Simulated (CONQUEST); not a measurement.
**Single-point calculation of GeRh**

- system: GeRh (P1, 8 atoms in the cell)
- method: Kohn-Sham DFT of a periodic cell, PBE, PseudoDojo NC PBE, no spin polarisation (CONQUEST 1.3)

The structure derives from a Materials Project entry. It belongs to a series of runs on one base structure; here: atoms moved at random by about 0.05 A.

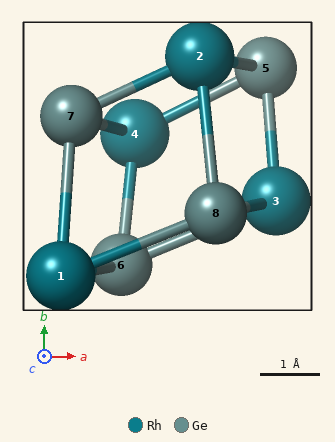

Figure 1. The input geometry (ball-and-stick view of the cell of the calculation, along the c axis; atoms are numbered from 1 in the order of the input).

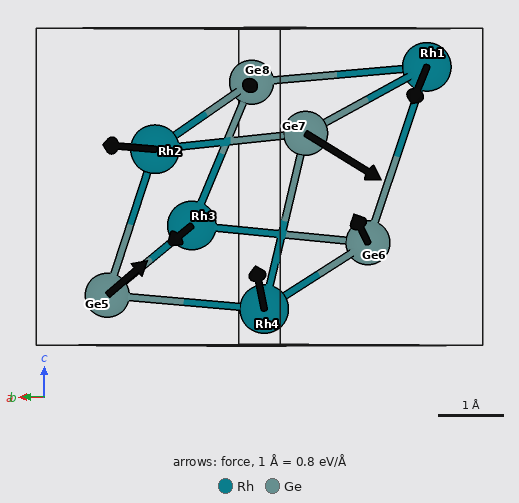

Figure 2. Forces on the atoms as black arrows (ball-and-stick view of the cell of the calculation, seen at an oblique angle; atoms are numbered from 1 in the order of the input). The largest act on Ge7 (1.17 eV/Å); Rh2 (1.05 eV/Å); Rh1 (0.84 eV/Å); Rh4 (0.83 eV/Å), among others. The geometry is not a stationary point of this energy.

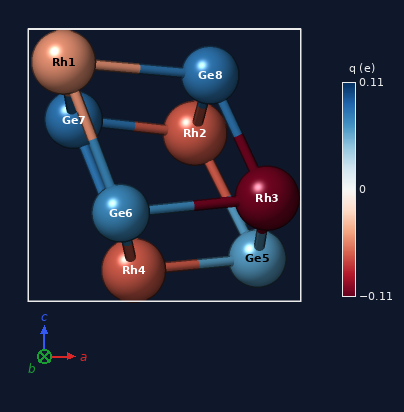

Figure 3. Mulliken charges, as the colour of each atom (ball-and-stick view of the cell of the calculation, along the b axis; atoms are numbered from 1 in the order of the input). By element: Rh −0.11 to −0.05 and Ge +0.06 to +0.08 e.

The input that produced these results follows, with the program's output.

### Input file
```
IO.Title GeRh
IO.Coordinates coords.dat
IO.FractionalAtomicCoords T
IO.Iprint 2
IO.Iprint_init 1
General.NumberOfSpecies 2
General.PseudopotentialType hamann
AtomMove.TypeOfRun static
AtomMove.FullStress T
Grid.GridCutoff 120
DM.SolutionMethod diagon
Diag.MPMesh T
Diag.GammaCentred T
Diag.MPMeshX 6
Diag.MPMeshY 6
Diag.MPMeshZ 6
Diag.kT 0.00183747
minE.SCTolerance 1e-6
SC.MaxIters 100
IO.AtomChargeOutput T
%block ChemicalSpeciesLabel
1 102.910 Rh
2 72.610 Ge
%endblock
```

Launched with:
```bash
OMP_NUM_THREADS=1 Conquest
```

### The program's output
```
Simulation cell dimensions:     9.2755 a0 x     9.2755 a0 x     9.2755 a0

      Atomic coordinates (a0)
         Atom         X         Y         Z  Species
            1    1.2011    1.1116    8.1480        1
            2    5.6757    8.1775    5.7280        1
            3    8.1317    3.5242    3.5166        1
            4    3.5851    5.6917    1.0553        1
            5    7.7993    7.8040    1.4619        2
            6    3.1468    1.4669    3.0050        2
            7    1.5440    6.2555    6.1892        2
            8    6.1920    3.1259    7.7041        2

         Monkhorst-Pack mesh:   6 x   6 x   6 gamma-centred
        This calculation includes non-local pseudopotentials,
         with a maximum core radius of      7.75131872

    Job title: GeRh
    Job to be run: static calculation

    Ground state search:
      Support functions represented with PAO basis
      1:1 PAO to SF mapping
      Non-spin-polarised electrons
      Solving for the K matrix using diagonalisation
      Using Fermi-Dirac smearing

    Integration grid size:     48 x   48 x   48

    Integration grid spacing:  0.193 a0 x 0.193 a0 x 0.193 a0

    Number of species:  2
    --------------------------------------------------------
    |   #  mass (au)  Charge (e)  SF Rad (a0)  NSF  Label  |
    --------------------------------------------------------
    |   1    102.910      17.000        8.116   19  Rh     |
    |   2     72.610      14.000        7.343   18  Ge     |
    --------------------------------------------------------
          SCF tolerance:                 0.00000100
          SCF iterations:               100

    The functional used will be GGA PBE96

           radial cut-off to be used is taken to be max PAO cut-off radius for this species:    7.751319

           greatest ang. mom. for making density from PAOs:  2

           radial cut-off to be used is taken to be max PAO cut-off radius for this species:    7.094792

           greatest ang. mom. for making density from PAOs:  2
    Minimum blocs/proc is     1728. Maximum blocs/proc is     1728
    set_atom_dens: In set_atomic_density, electrons :     124.000000000000
 matrix_size & matrix_size_padH =          148         148

    Screened ion int: energy:    -656.240638291530 Ha

    new_SC_potl: Starting.  Tolerance:  0.10000E-05

    PulayMixSC: Starting Pulay mixing, A_up =  0.500 A_dn =  0.500
    PulayMixSC: Spin non-polarised calculation.
          Harris-Foulkes Energy            :      -826.520766039575506 Ha
          GroundState Energy (E-(1/2)TS)   :      -826.520957349537412 Ha
          Free Energy (E-TS)               :      -826.521148659499318 Ha
          DFT Total Energy                 :      -826.440056220786232 Ha
          Total number of electrons        :       124.000000000000682
    PulayMixSC: Pulay iteration     1 residual:              0.13568E-02
          Harris-Foulkes Energy            :      -826.486814474468247 Ha
          GroundState Energy (E-(1/2)TS)   :      -826.487016491578629 Ha
          Free Energy (E-TS)               :      -826.487218508689011 Ha
          DFT Total Energy                 :      -826.449871418254475 Ha
          Total number of electrons        :       124.000049724081364
    PulayMixSC: Pulay iteration     2 residual:              0.57606E-03
          Harris-Foulkes Energy            :      -826.482880078013068 Ha
          GroundState Energy (E-(1/2)TS)   :      -826.483066633630870 Ha
          Free Energy (E-TS)               :      -826.483253189248671 Ha
          DFT Total Energy                 :      -826.448650241382211 Ha
          Total number of electrons        :       124.000072609424038
    PulayMixSC: Pulay iteration     3 residual:              0.60361E-03
          Harris-Foulkes Energy            :      -826.481195617002868 Ha
          GroundState Energy (E-(1/2)TS)   :      -826.481394359043861 Ha
          Free Energy (E-TS)               :      -826.481593101084854 Ha
          DFT Total Energy                 :      -826.434499113763422 Ha
          Total number of electrons        :       124.000088383995305
    PulayMixSC: Pulay iteration     4 residual:              0.55994E-03
          Harris-Foulkes Energy            :      -826.476172251317735 Ha
          GroundState Energy (E-(1/2)TS)   :      -826.476367272385573 Ha
          Free Energy (E-TS)               :      -826.476562293453298 Ha
          DFT Total Energy                 :      -826.475668319415036 Ha
          Total number of electrons        :       124.000092020569539
    PulayMixSC: Pulay iteration     5 residual:              0.81631E-04
          Harris-Foulkes Energy            :      -826.476211735443485 Ha
          GroundState Energy (E-(1/2)TS)   :      -826.476407858526954 Ha
          Free Energy (E-TS)               :      -826.476603981610538 Ha
          DFT Total Energy                 :      -826.474947744589372 Ha
          Total number of electrons        :       124.000096989490032
    PulayMixSC: Pulay iteration     6 residual:              0.91558E-04
          Harris-Foulkes Energy            :      -826.476123709355988 Ha
          GroundState Energy (E-(1/2)TS)   :      -826.476319647949708 Ha
          Free Energy (E-TS)               :      -826.476515586543314 Ha
          DFT Total Energy                 :      -826.475694462798401 Ha
          Total number of electrons        :       124.000096392906116
    PulayMixSC: Pulay iteration     7 residual:              0.55020E-04
          Harris-Foulkes Energy            :      -826.476075310882834 Ha
          GroundState Energy (E-(1/2)TS)   :      -826.476271511083041 Ha
          Free Energy (E-TS)               :      -826.476467711283362 Ha
          DFT Total Energy                 :      -826.476072169262466 Ha
          Total number of electrons        :       124.000097869088009
    PulayMixSC: Pulay iteration     8 residual:              0.46149E-05
          Harris-Foulkes Energy            :      -826.476074566984607 Ha
          GroundState Energy (E-(1/2)TS)   :      -826.476270714519501 Ha
          Free Energy (E-TS)               :      -826.476466862054394 Ha
          DFT Total Energy                 :      -826.476072359760337 Ha
          Total number of electrons        :       124.000098381659299
    PulayMixSC: Pulay iteration     9 residual:              0.39071E-05
          Harris-Foulkes Energy            :      -826.476074717917641 Ha
          GroundState Energy (E-(1/2)TS)   :      -826.476270842948225 Ha
          Free Energy (E-TS)               :      -826.476466967978808 Ha
          DFT Total Energy                 :      -826.476072666429786 Ha
          Total number of electrons        :       124.000098274026342
    PulayMixSC: Pulay iteration    10 residual:              0.36960E-05
          Harris-Foulkes Energy            :      -826.476074784129992 Ha
          GroundState Energy (E-(1/2)TS)   :      -826.476270993204253 Ha
          Free Energy (E-TS)               :      -826.476467202278513 Ha
          DFT Total Energy                 :      -826.476073300156827 Ha
          Total number of electrons        :       124.000098243555314
    PulayMixSC: Pulay iteration    11 residual:              0.31513E-05
          Harris-Foulkes Energy            :      -826.476074573896085 Ha
          GroundState Energy (E-(1/2)TS)   :      -826.476270708311631 Ha
          Free Energy (E-TS)               :      -826.476466842727064 Ha
          DFT Total Energy                 :      -826.476074536150577 Ha
          Total number of electrons        :       124.000098454524917
    PulayMixSC: Pulay iteration    12 residual:              0.58707E-06
    PulayMixSC: Reached SCF tolerance of  0.58707E-06 after     12 iterations
      | Number of electrons      =       124.000098
      |* band energy as 2Tr[K.H] =      -132.545868672449757 Ha
      |  screened ion-ion energy =      -656.240638291529535 Ha
      |  Ha correction           =         4.159984008658199 Ha
      |  XC correction           =       -41.849525491424686 Ha
      | GS Energy as E-(1/2)TS   =      -826.476270708311631 Ha
      | Free Energy as E-TS      =      -826.476466842727064 Ha
      |* Harris-Foulkes energy   =      -826.476074573896085 Ha
      |* DFT total energy        =      -826.476074536150577 Ha
      |  estimated accuracy      =        -0.000000037745508 Ha

    force: Forces on atoms (Ha/a0)
    force:  Atom   X              Y              Z
    force:     1  -0.0055014203   0.0123797729  -0.0090812180
    force:     2   0.0199187521  -0.0040113983   0.0011579931
    force:     3   0.0075908100   0.0006292755  -0.0050996002
    force:     4  -0.0060977544   0.0107116285   0.0105425115
    force:     5  -0.0067921276  -0.0073306657   0.0085261210
    force:     6  -0.0022960379   0.0081742993   0.0070994490
    force:     7  -0.0097327108  -0.0171598721  -0.0113253118
    force:     8   0.0037225642  -0.0030534382  -0.0019284577

    force: Maximum force :        0.01991875(Ha/a0) on atom         2 in x direction
    force: Force Residual:        0.01527530 Ha/a0
    force: Total stress:         -8.63784838    -0.02430328     0.32321846 GPa
                            -0.02430328    -8.69862796     0.13860287
                             0.32321846     0.13860287    -9.44289853
    force: Average pressure:      8.92645829 GPa

    force: Finished force
    get_E_and_F: Change in energy during last step of electronic optimisation:  0.21023E-06

    BIBLIOGRAPHY: Please consider citing the following references in the conquest.bib file

    CONQUEST:         Bowler2002pt, Miyazaki2004, Nakata2020
    Basis:            Bowler2019
    DM:               Bowler:2006xr
    Pseudopotentials: Hamann2013, Bowler2019
    XC functional:    Perdew1996
```

### Key numbers

| quantity | value |
| --- | --- |
| outcome | converged |
| space group (tolerance 0.01 Å) | P1 (1) |
| electrons treated | 124 |
| free energy | −22489.5704 eV |
| Fermi energy | −5.223 eV |
| gap on the k-point mesh | none (metallic) |
| pressure | 8.93 GPa |
| largest force (length of the vector) | 1.170 eV/Å |
| hardware | 1 thread of AMD EPYC (Zen 3), 24 GiB of memory available, shared host |
| wall time | 6.7 min |
| peak memory | 1.6 GiB |

The cell is under a pressure of 8.9 GPa at this level, so it is not at its volume of zero pressure.
